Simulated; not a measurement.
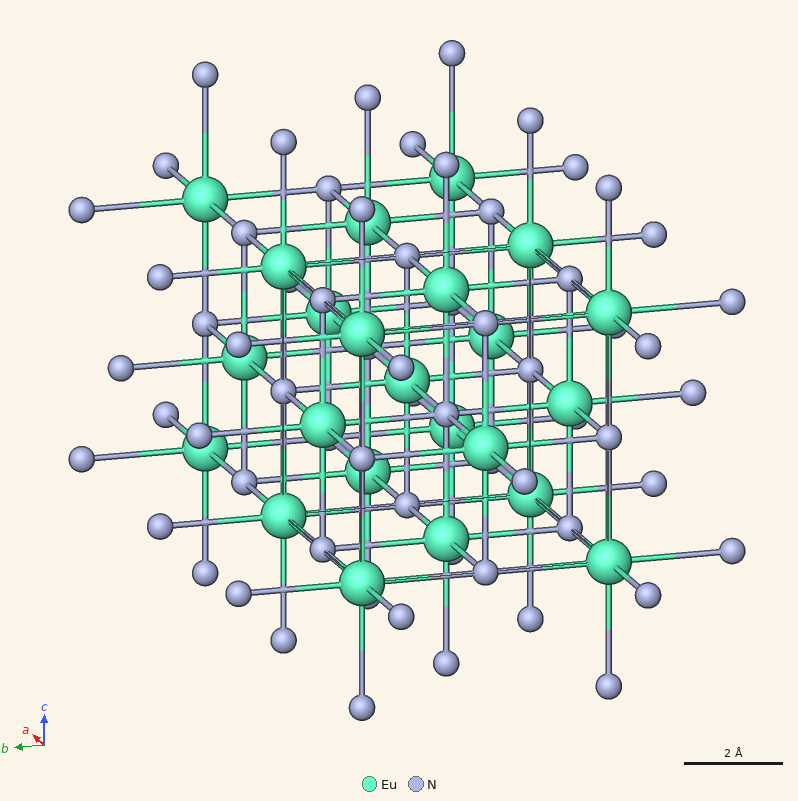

The structure above is drawn in ball-and-stick style and viewed from a general direction. The structure is repeated 2×1×1 times; solid lines mark one conventional unit cell. A few atoms beyond the faces are included.

The stoichiometry is EuN. Space group Fm-3m (No. 225), lattice face-centred cubic. The prototype is rock salt (NaCl type). Cell content 4 Eu, 4 N; Z = 4. The coordination shell of Eu holds six N in an octahedral arrangement at about 2.7 Å. The N atoms are each bonded to six Eu in an octahedral arrangement at about 2.7 Å. The bonds build a three-dimensional framework.

Provenance: a structure as deposited in the Crystallography Open Database. The cell was then strained or its atoms displaced on purpose. A calculation with the program used it as input.

At this level of theory the cell isn't at rest (stretched, at -19 GPa), so its distances can differ from those at equilibrium, the more so the softer the solid.

Cost: the run behind this (2 atoms in its input) took 10 s of wall time on one thread of AMD EPYC 9B45 (Zen 5), with a peak memory of 0.41 GiB. The host was shared, so the time is rough. The program was a development build.
